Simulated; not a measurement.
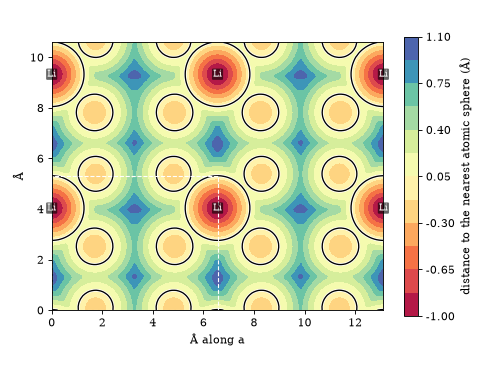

Map of the distance to the nearest atomic sphere in LiZn₈O₈ in space group P3m1, computed on the section y = 0.000 (parallel to a and c; the dashed line is one cell). The black line marks the spheres' surfaces; positive values are empty space; unlabelled circles belong to atoms above or below the section.

Hard-sphere model; covalent radii (Cordero): Zn 1.22 Å, O 0.66 Å, Li 1.28 Å.

The cell is taken from the end point of a relaxation in a fixed cell with DFT PBE, scalar-relativistic, plane waves, PAW.

```xyz
17
Lattice="6.5588 0.0000 0.0000 -3.2794 5.6801 0.0000 0.0000 0.0000 5.2932" Properties=species:S:1:pos:R:3 pbc="T T T"
Zn    1.6973    0.9799    2.5239
Zn    4.8615    0.9799    2.5239
Zn    0.0000    3.7867    2.8649
Zn    3.2794    3.7202    2.5239
Zn    3.2794    1.8934    5.2041
Zn    0.0000    2.0068    0.0974
Zn    1.5414    4.6767    0.0974
Zn   -1.5414    4.6767    0.0974
O     1.6279    0.9399    0.5510
O     4.9309    0.9399    0.5510
O     0.0000    3.7867    0.8675
O     3.2794    3.8003    0.5510
O     3.2794    1.8934    3.2203
O     0.0000    1.8032    3.3382
O     1.7178    4.7785    3.3382
O    -1.7178    4.7785    3.3382
Li    0.0000    0.0000    4.0368
```

> Where is the largest hole in this section, and how large is it?

At 0.000, 0.000, 0.240 (fractional), where the distance reaches 1.11 Å; it is enclosed by 6 Zn + 1 Li (then 3 O + 1 Li). It is the largest hole of the crystal.

> How much of the crystal lies outside the spheres?

About 60 % of the cell's volume, and 67 % of this section's area.

> What can pass through?

The largest sphere that fits anywhere has a diameter of 2.21 Å; the largest that can travel through the crystal, about 1.3 Å.

Timing: the PBE relaxation behind this (17 atoms in its input) took 74 s on 4 threads of Arm Neoverse V1, with a peak memory of 0.77 GiB. Launch command: `dft run input.yaml --threads 4 --pin off --max-ram 8192MiB --backend cpu --events-out ev --progress --plain --runs-dir out`. The host was shared, so the time is rough. The program was a development build.
